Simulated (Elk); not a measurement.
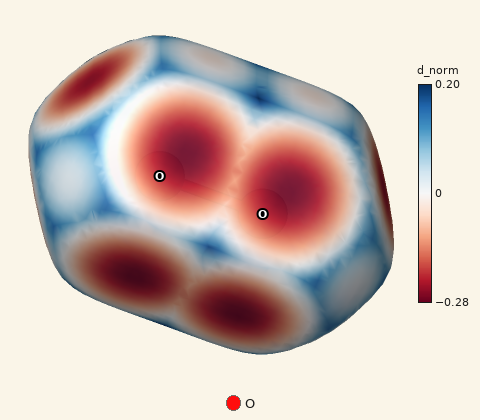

Hirshfeld surface computed for the O2 molecule in O (Fmmm, No. 69), coloured by d_norm.

The surface is where the fragment's share of the procrystal density (the sum of the densities of spherically averaged neutral Hartree-Fock atoms) equals one half. d_i and d_e are the distances from the surface to the nearest nucleus inside and outside; d_norm adds both, each measured against its van der Waals radius (Alvarez: O 1.50 Å), so red marks contacts shorter than the sum of radii, white equal and blue longer.

The cell is taken from a calculation's input that goes back to an entry of the Crystallography Open Database (an earlier step may have relaxed or displaced it).

```yaml
crystal:
  lattice:
    - [2.95670, 0.00000, 0.00000]
    - [0.00000, 4.21510, 0.00000]
    - [0.00000, 0.00000, 6.68970]
  atoms:
    - { symbol: O, position: [0.00000, 0.00000, 0.08710] }
    - { symbol: O, position: [0.50000, 0.00000, 0.41290] }
    - { symbol: O, position: [0.00000, 0.50000, 0.58710] }
    - { symbol: O, position: [0.50000, 0.50000, 0.91290] }
    - { symbol: O, position: [0.50000, 0.00000, 0.58710] }
    - { symbol: O, position: [0.00000, 0.00000, 0.91290] }
    - { symbol: O, position: [0.50000, 0.50000, 0.08710] }
    - { symbol: O, position: [0.00000, 0.50000, 0.41290] }
```

**Which contact with the surroundings is the closest relative to the atoms' sizes?**

O···O at 2.57 Å, 86 % of the sum of the van der Waals radii.

**How is the surface shared among contacts (both directions of a pair summed)?**

O···O 100 %.

**Give the size and shape of the surface.**

It encloses about 19.1 Å³, has an area of about 36 Å² and a globularity of 0.95 (1 for a sphere).

The calculation behind this (2 atoms in its input) was stopped at its time limit after 72 min of wall time on one thread (processor not recorded).
